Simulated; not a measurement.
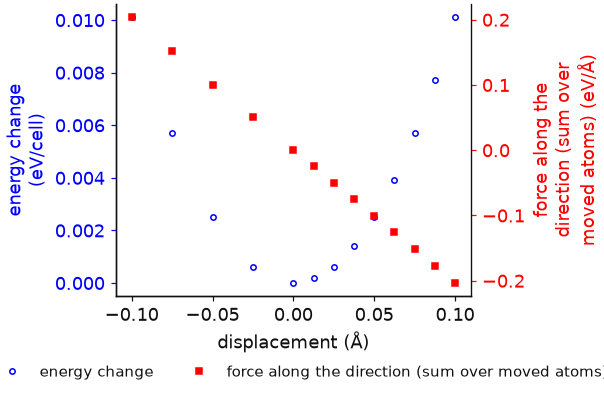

The figure shows the energy change and force along the direction (sum over moved atoms) against displacement for BaS, space group Fm-3m (No. 225).

Cell as given: a = 4.478 Å, b = 4.478 Å, c = 4.478 Å, α = 60.00°, β = 60.00°, γ = 60.00°; 2 atoms.

Calculation: all atoms of one element of a crystal moved along a line, all else fixed, by plane-wave density functional theory with PAW datasets, free energies less that of the undisturbed cell; scalar-relativistic. Level: PBEsol, no spin polarisation.

```csv
setting,value
wave cutoff,420 eV
k mesh,8×8×8
occupations,Gaussian
smearing width,0.05 eV
k shift,"(0, 0, 0) (mesh steps)"
start,relaxed
moved element,Ba
direction,"(0.7071, -0.7071, 0) (Cartesian unit vector)"
```

The points at displacement −0.075, −0.025, 0.05 and 0.1 follow from computed ones by symmetry.

The numbers behind the figure:

| displacement (Å) | energy change (eV/cell) | force along the direction (sum over moved atoms) (eV/Å) |
| --- | --- | --- |
| −0.1000 | 0.0101 | 0.2035 |
| −0.0750 | 0.0057 | 0.1516 |
| −0.0500 | 0.0025 | 0.1006 |
| −0.0250 | 0.0006 | 0.0501 |
| 0.0000 | 0.0000 | 0.0000 |
| 0.0125 | 0.0002 | −0.0250 |
| 0.0250 | 0.0006 | −0.0501 |
| 0.0375 | 0.0014 | −0.0752 |
| 0.0500 | 0.0025 | −0.1006 |
| 0.0625 | 0.0039 | −0.1260 |
| 0.0750 | 0.0057 | −0.1516 |
| 0.0875 | 0.0077 | −0.1775 |
| 0.1000 | 0.0101 | −0.2035 |

Time and hardware: 8 of the runs behind this (PBEsol single point; inputs of 2 atoms) took 2 to 6.5 s of wall time each (median 5.8 s), on one thread (processor not recorded). The program was a development build.
